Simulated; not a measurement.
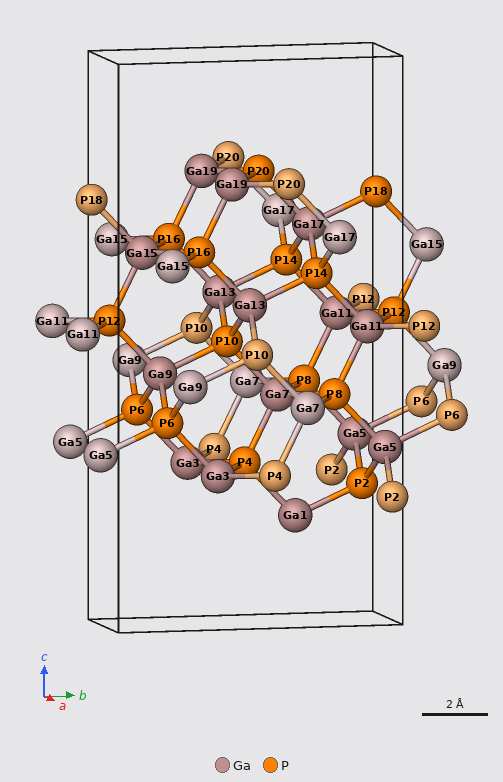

Figure 1. The structure as given in the input (ball-and-stick view of the cell of the calculation, with the vacuum cut short, seen slightly off an axis; neighbours outside the cell are drawn fainter; atoms are numbered from 1 in the order of the input). An atom can appear more than once, as a periodic image.

**Run report: GaP, single-point calculation (part 1 of 2)**

The run: single-point calculation of GaP (slab, 20 atoms in the cell). Method and program: DFT PBEsol, scalar-relativistic, plane waves, PAW, no spin polarisation.

The structure derives from a Materials Project entry. It belongs to a series of runs on one base structure; here: (1 0 2) slab cut from the bulk. Figures and captions count atoms from 1; the log counts them from 0 in places.

**Input file**
```yaml
crystal:
  lattice:
    - [3.8327800494, 0.0, 0.0]
    - [0.0, 9.1648280394, 0.0]
    - [0.0, 0.0, 25.8648134334]
  atoms:
    - { symbol: Ga, position: [0.5, 0.6748661481, 0.2899692286] }
    - { symbol: P, position: [0.5, 0.9097103997, 0.3266352235] }
    - { symbol: Ga, position: [0.0, 0.3497618566, 0.3489531591] }
    - { symbol: P, position: [0.5, 0.4971582539, 0.3561271888] }
    - { symbol: Ga, position: [0.0, 0.9372097108, 0.3784451243] }
    - { symbol: P, position: [0.0, 0.1720539624, 0.4151111192] }
    - { symbol: Ga, position: [0.5, 0.6121054193, 0.4374290547] }
    - { symbol: P, position: [0.0, 0.7595018167, 0.4446030844] }
    - { symbol: Ga, position: [0.5, 0.1995532736, 0.4669210199] }
    - { symbol: P, position: [0.5, 0.4343975252, 0.5035870148] }
    - { symbol: Ga, position: [0.0, 0.8744489821, 0.5259049504] }
    - { symbol: P, position: [0.5, 0.0218453795, 0.5330789801] }
    - { symbol: Ga, position: [0.0, 0.4618968364, 0.5553969156] }
    - { symbol: P, position: [0.0, 0.696741088, 0.5920629105] }
    - { symbol: Ga, position: [0.5, 0.1367925449, 0.614380846] }
    - { symbol: P, position: [0.0, 0.2841889422, 0.6215548757] }
    - { symbol: Ga, position: [0.5, 0.7242403991, 0.6438728112] }
    - { symbol: P, position: [0.5, 0.9590846507, 0.6805388062] }
    - { symbol: Ga, position: [0.0, 0.3991361076, 0.7028567417] }
    - { symbol: P, position: [0.5, 0.546532505, 0.7100307714] }
basis:
  ecutwfc: 420
kpoints:
  mp_grid: { grid: [7, 3, 1] }
hamiltonian:
  xc: pbesol
scf:
  occupations: { method: gaussian, width: 0.05 }
output:
  forces: true
  stress: true
  eigenvalues: true
  write_density: true
  write_potential: true
  elf: true
  volumetric_format: npy
efield:
  axis: 3
  dipole_correction: true
  ramp_width: 0.04
```

Machine: 2 threads of Intel Xeon @ 2.70GHz, 189 GiB of memory available, shared host.

Command:
```bash
dft run input.yaml --threads 2 --pin off --max-ram 5120MiB --backend cpu --events-out ev --progress --plain --runs-dir out
```

**The program's output**
```
Engine: dft, x86_64-unknown-linux-gnu
Pseudopotentials: kind: paw
Pseudopotential: Ga, paw, valence charge 13, recommended cutoff 420 eV (normal), Ga.paw
Pseudopotential: P, paw, valence charge 5, recommended cutoff 420 eV (normal), P.paw
Functional definition: PBEsol
  exchange = pbesol_x
  correlation = pbesol_c
Crystal: 20 atoms, lattice volume = 908.547 Å³
Basis set: ecut = 420 eV, 17837 PW (Γ), exchange–correlation on 54×128×360 points (8 copies of the dense FFT grid, shifted against one another)
Bands: 110, of which v1, the nominal top of the filled ones, is band 90 counted from 1 (89 counted from 0)
Symmetry: 2 space group operations
Space group: Pm (ITA 6), of the structure as read, at distance tolerance 9.7e-5 Å
k-points: 8 of 21 (time reversal used)
Non-local potential: Ga, projectors of the file, l = 0: 2, l = 1: 2, l = 2: 3, l = 3: 1
Non-local potential: P, projectors of the file, l = 0: 2, l = 1: 2, l = 2: 2
PAW form: soft (Blöchl's): semilocal exchange-correlation on the pseudo side does not see the compensation charge
PAW frozen core: Ga, regenerated for the run's functional, and the local potential with it (the file was generated under x = pbe(κ = 0.804, μ = 0.2195149727645171), c = pbe(β = 0.06672455060314922))
PAW frozen core: P, regenerated for the run's functional, and the local potential with it (the file was generated under x = pbe(κ = 0.804, μ = 0.2195149727645171), c = pbe(β = 0.06672455060314922))
PAW one-centre angular grid: Ga, 590 points (default); XC on 64 Gauss nodes
PAW one-centre angular grid: P, 110 points (default); XC on 64 Gauss nodes
Initial density: superposition of atomic densities (neutral atoms: chi_scale 0, normalization atom), corrected by the library's trained network
Initial wavefunctions: pseudopotential atomic-orbital guess
Functional: x = pbesol(κ = 0.804, μ = 0.12345679012345678), c = pbesol(β = 0.046)
SCF iter   1: F=—  HF=-44832.547752 eV  |F-HF|=—  |Δ(HF+E_count)|=         —  Δρ=3.27e-3  dr2=5.47e-1  ethr=1.77e-3  p=-0.126 e·Å  D=-2.51e-2 V/Å  ΔV_dip=0.65 eV  dr2_dipole=1.02e-1  V_vac-E_F(+/−)=5.35/4.70 eV  ⟨swp⟩=8.8  Hψ=4272  notcnv=0  defer=38
efield: sawtooth ramp at fractional position 0.9800 (placed from the atoms, in the widest stretch of the axis that holds none; the zero of the levels goes with the place), width 0.0400; the density the first Hamiltonian is built on has a dipole p = -0.126 e·Å; the dipole correction subtracts the counter field D = -2.51e-2 V/Å, which shifts the + side's vacuum level by +0.65 eV against the − side's; the planar-averaged density in the ramp window peaks in size at 1.9e-5 e/Å³
preconditioner: auto → LDOS  [metal: Δε(μ)=0.010 eV  Ē_g=13.348 eV  σ=0.050 eV  W_gap=0.12  n_scr=140 (ndim 8)  ℏωp=16.5 eV  f_vac=0.500  D(μ)=14.54/eV (n_scr^D=64)  β→1.0]
SCF iter   2: F=—  HF=-44832.483998 eV  |F-HF|=—  |Δ(HF+E_count)|=   6.38e-2  Δρ=1.81e-3  dr2=1.31e-1  ethr=3.04e-4  p=-0.119 e·Å  D=-2.37e-2 V/Å  ΔV_dip=0.61 eV  dr2_dipole=5.18e-2  V_vac-E_F(+/−)=5.35/4.74 eV  ⟨swp⟩=2.9  Hψ=1253  notcnv=0  defer=109
SCF iter   3: F=—  HF=-44832.477930 eV  |F-HF|=—  |Δ(HF+E_count)|=   6.07e-3  Δρ=9.46e-4  dr2=4.17e-2  ethr=7.27e-5  p=-0.119 e·Å  D=-2.37e-2 V/Å  ΔV_dip=0.61 eV  dr2_dipole=6.66e-3  V_vac-E_F(+/−)=5.37/4.76 eV  ⟨swp⟩=2.0  Hψ=1012  notcnv=0  defer=109
SCF iter   4: F=—  HF=-44832.476759 eV  |F-HF|=—  |Δ(HF+E_count)|=   1.17e-3  Δρ=7.61e-4  dr2=1.90e-2  ethr=2.32e-5  p=-0.114 e·Å  D=-2.26e-2 V/Å  ΔV_dip=0.59 eV  dr2_dipole=3.42e-3  V_vac-E_F(+/−)=5.37/4.78 eV  ⟨swp⟩=2.0  Hψ=1451  notcnv=0  defer=109
SCF iter   5: F=—  HF=-44832.473676 eV  |F-HF|=—  |Δ(HF+E_count)|=   3.08e-3  Δρ=3.09e-4  dr2=2.64e-3  ethr=1.05e-5  p=-0.113 e·Å  D=-2.24e-2 V/Å  ΔV_dip=0.58 eV  dr2_dipole=5.76e-4  V_vac-E_F(+/−)=5.38/4.80 eV  ⟨swp⟩=2.0  Hψ=1428  notcnv=0  defer=109
SCF iter   6: F=—  HF=-44832.473291 eV  |F-HF|=—  |Δ(HF+E_count)|=   3.85e-4  Δρ=1.53e-4  dr2=8.25e-4  ethr=1.47e-6  p=-0.112 e·Å  D=-2.23e-2 V/Å  ΔV_dip=0.58 eV  dr2_dipole=1.41e-4  V_vac-E_F(+/−)=5.38/4.80 eV  ⟨swp⟩=2.0  Hψ=1446  notcnv=0  defer=109
SCF iter   7: F=—  HF=-44832.473229 eV  |F-HF|=—  |Δ(HF+E_count)|=   6.22e-5  Δρ=7.95e-5  dr2=2.33e-4  ethr=4.58e-7  p=-0.112 e·Å  D=-2.22e-2 V/Å  ΔV_dip=0.58 eV  dr2_dipole=1.46e-8  V_vac-E_F(+/−)=5.38/4.80 eV  ⟨swp⟩=2.8  Hψ=1485  notcnv=0  defer=109
SCF iter   8: F=—  HF=-44832.473224 eV  |F-HF|=—  |Δ(HF+E_count)|=   4.55e-6  Δρ=4.96e-5  dr2=1.09e-4  ethr=1.29e-7  p=-0.111 e·Å  D=-2.22e-2 V/Å  ΔV_dip=0.57 eV  dr2_dipole=2.34e-5  V_vac-E_F(+/−)=5.38/4.80 eV  ⟨swp⟩=2.0  Hψ=1495  notcnv=0  defer=109
SCF iter   9: F=—  HF=-44832.473209 eV  |F-HF|=—  |Δ(HF+E_count)|=   1.54e-5  Δρ=3.15e-5  dr2=3.76e-5  ethr=6.06e-8  p=-0.111 e·Å  D=-2.22e-2 V/Å  ΔV_dip=0.57 eV  dr2_dipole=8.56e-7  V_vac-E_F(+/−)=5.38/4.80 eV  ⟨swp⟩=2.0  Hψ=1497  notcnv=0  defer=109
SCF iter  10: F=—  HF=-44832.473116 eV  |F-HF|=—  |Δ(HF+E_count)|=   9.27e-5  Δρ=2.12e-5  dr2=2.30e-5  ethr=2.09e-8  p=-0.111 e·Å  D=-2.21e-2 V/Å  ΔV_dip=0.57 eV  dr2_dipole=5.86e-6  V_vac-E_F(+/−)=5.38/4.80 eV  ⟨swp⟩=2.0  Hψ=1544  notcnv=0  defer=109
SCF iter  11: F=—  HF=-44832.473114 eV  |F-HF|=—  |Δ(HF+E_count)|=   1.97e-6  Δρ=8.35e-6  dr2=2.84e-6  ethr=1.28e-8  p=-0.111 e·Å  D=-2.21e-2 V/Å  ΔV_dip=0.57 eV  dr2_dipole=2.67e-10  V_vac-E_F(+/−)=5.38/4.81 eV  ⟨swp⟩=2.0  Hψ=1491  notcnv=0  defer=109
SCF iter  12: F=—  HF=-44832.473114 eV  |F-HF|=—  |Δ(HF+E_count)|=   6.68e-9  Δρ=4.78e-6  dr2=1.06e-6  ethr=1.58e-9  p=-0.111 e·Å  D=-2.21e-2 V/Å  ΔV_dip=0.57 eV  dr2_dipole=1.27e-8  V_vac-E_F(+/−)=5.38/4.81 eV  ⟨swp⟩=2.1  Hψ=1010  notcnv=0  defer=109
SCF iter  13: F=—  HF=-44832.473114 eV  |F-HF|=—  |Δ(HF+E_count)|=   1.51e-7  Δρ=2.96e-6  dr2=3.95e-7  ethr=5.87e-10  p=-0.111 e·Å  D=-2.21e-2 V/Å  ΔV_dip=0.57 eV  dr2_dipole=1.02e-7  V_vac-E_F(+/−)=5.38/4.81 eV  ⟨swp⟩=2.0  Hψ=1495  notcnv=0  defer=109
SCF iter  14: F=-44832.473114 eV  HF=-44832.473114 eV  |F-HF|=8.54e-8  |Δ(HF+E_count)|=   1.12e-8  Δρ=1.59e-6  dr2=8.65e-8  ethr=5.56e-11  p=-0.111 e·Å  D=-2.21e-2 V/Å  ΔV_dip=0.57 eV  dr2_dipole=2.58e-8  V_vac-E_F(+/−)=5.38/4.81 eV  ⟨swp⟩=19.6  Hψ=9017  notcnv=0
SCF 1 converged in 14 iterations: F = -44832.473114 eV  dr2 = 8.65e-8
  greatest PAW one-centre occupation: 0.995 electrons in one spin orbital (limit 2), on the Ga atom at site 0 (counted from 0), in its partial waves of l = 2
```

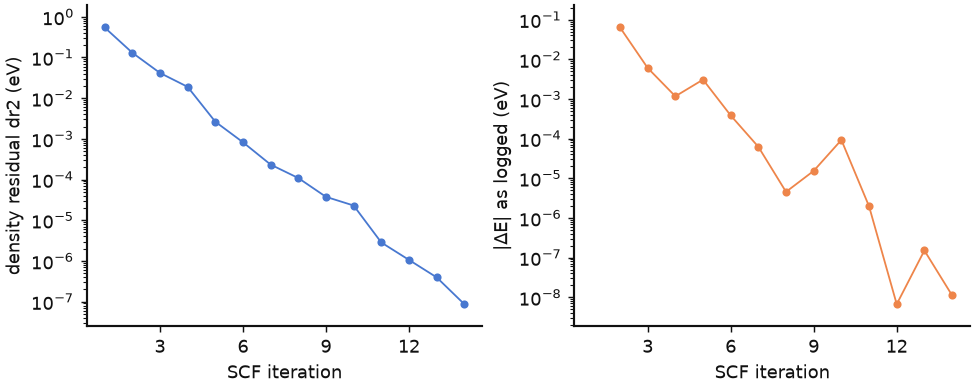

Figure 2. Convergence of the self-consistent field: density residual dr2 and size of the energy change against the SCF iteration. The residual falls at every step.

```
WARN: The output density's exchange-correlation potential varies sharply where the density is thin. Do not read a vacuum level from v_tot or v_xc, or from such a field of the output density. On a cell that repeats whose density bears no net charge and no dipole along the vacuum's axis use v_es (v_loc + v_h of the components); under efield.dipole_correction with no amplitude use v_es + v_field, which holds any external_charges[].barrier, or the levels of the report's work_function block, which leave it out; under a non-zero efield.amplitude the vacuum is tilted and has no level; on a cell that repeats and bears such a dipole with no correction it is tilted too, and efield.dipole_correction with no amplitude gives each side of its ramp a level where efield: is served; in a cell that repeats whose density bears a net charge (total_charge, or a fill off its count) it is curved and has none; of a slab under crystal.periodic whose density bears no net charge use v_es, which has a level on each side, short of where the two are joined; of another it falls or rises all the way out and has none; of a slab beside external_charges read slab_vacuum_level instead, which it has where they leave it neutral. The grid or the basis barely resolves most such structure, and the values can differ between equally converged runs; as a rule a tighter scf.convergence.dr2_threshold does not remove it. Where the density itself ripples (under the LDA too) a higher basis.ecutwfc lessens it. The files hold the spikes' plane waves up to the density's cutoff. Files: v_tot_of_output_density and the like, and their columns of v_z.tsv (output.write_potential); v_xc_of_output_density and the like, and their columns of v_comp_z.tsv (output.write_potential_components). Measured: with its Gaussian average of σ = 0.25 Å subtracted twice, the exchange-correlation potential is over 0.1 eV at 7 of the grid points where the equally averaged density (valence and model cores) is under 1e-3 e/Å³, and 0.134 eV at the most among them, at an averaged density of 1.0e-8 e/Å³. The input density's (outcome.potential() and, of a run that writes arrays, v_tot and v_xc) is over 0.1 eV, so measured, at 4 points of its own thin density, 0.129 eV at the most. See output.write_potential in the manual, Limitations
SCF converged after 14 iterations
Free energy (F): -44832.473114 eV
Harris-Foulkes:  -44832.473114 eV  (|F-HF|=8.54e-8)
Internal energy: -44832.453651 eV  (E = F + TS)
E sigma→0 (E₀):  -44832.463383 eV
Entropy (-TS):   -0.019463 eV (-0.973 meV/atom)
Fermi energy:    0.347115 eV
Dipole field:    D = -0.022207 V/Å  (p = -0.111500 e·Å, saw-weighted, corrected)
Work function:   Φ+ = 5.3789 eV   Φ− = 4.8045 eV
Levels:          The Fermi level and band energies are counted from a zero that moves with the ramp; work functions are not
--- Per-component energies (eV) ---
  E_band       = -1803.047533
  E_kinetic    = 1848.533615
  E_local      = -133140.105110  (includes V_loc(G=0)·N_el)
  E_nonlocal   = 4596.361345
  E_hartree    = 65123.793425
  E_xc         = -1288.263977
  E_vxc        = -1178.241527  (∫ρ·V_xc dr)
  E_paw        = -25029.725474  (= ΣΔE_a)
  E_vpaw       = -4177.485225  (= ΣTr[D̂ρ^β])
  E_aug_tail   = -0.001088  (compensation charges beyond the density's cutoff)
  E_efield     = 0.001238  (sawtooth field / dipole correction)
  E_vefield    = 0.261140  (∫n·V_field dr)
  E_ewald      = 43047.861636
  E_core_change = 9.090739  (= ΣΔE_core)
  E_smearing   = -0.019463  (= −TS)
  E_closure    = 0.000000  (closes the sum)
  Σ components = -44832.473114   (vs F -44832.473114, Δ=0.00e0)
```

The PBEsol single point behind this (20 atoms in its input) took 93 s on 2 threads of Intel Xeon at 2.7 GHz. The machine was shared, and the program was a development build.
